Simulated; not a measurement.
HfO₂ (space group Fm-3m, No. 225). Coordinates: a calculation's input that goes back to an entry of the Crystallography Open Database (an earlier step may have relaxed or displaced it).

```cif
data_structure
_symmetry_space_group_name_H-M 'Fm-3m'
_symmetry_Int_Tables_number 225
_cell_length_a 5.1150
_cell_length_b 5.1150
_cell_length_c 5.1150
_cell_angle_alpha 90.000
_cell_angle_beta 90.000
_cell_angle_gamma 90.000
_cell_volume 133.82
loop_
_atom_site_label
_atom_site_type_symbol
_atom_site_symmetry_multiplicity
_atom_site_Wyckoff_symbol
_atom_site_fract_x
_atom_site_fract_y
_atom_site_fract_z
_atom_site_occupancy
Hf1 Hf 4 a 0.00000 0.00000 0.00000 1
O1 O 8 c 0.25000 0.75000 0.75000 1
```

Describe how the polyhedra about Hf are linked (bonds: Hf–O below 2.5 Å).

Hf: HfO8 cube, sharing edges with twelve neighbours.

They form a three-dimensional framework of edge-sharing cubes.

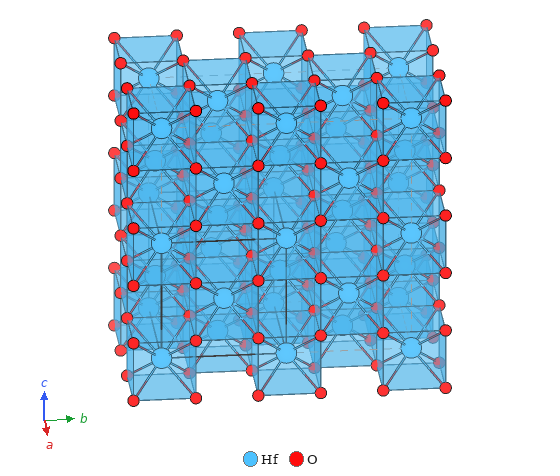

Polyhedra are drawn about Hf (bonds: Hf–O below 2.5 Å); other atoms are plain spheres.

Run time: the PBE single point behind this (18 atoms in its input) took 2.8 s on 4 threads of Arm Neoverse V2. Launch command: `dft run input.yaml --threads 4 --pin off --max-ram 5120MiB --backend cpu --events-out ev --progress --plain --runs-dir out`. The host was shared with other jobs. The program was a development build.
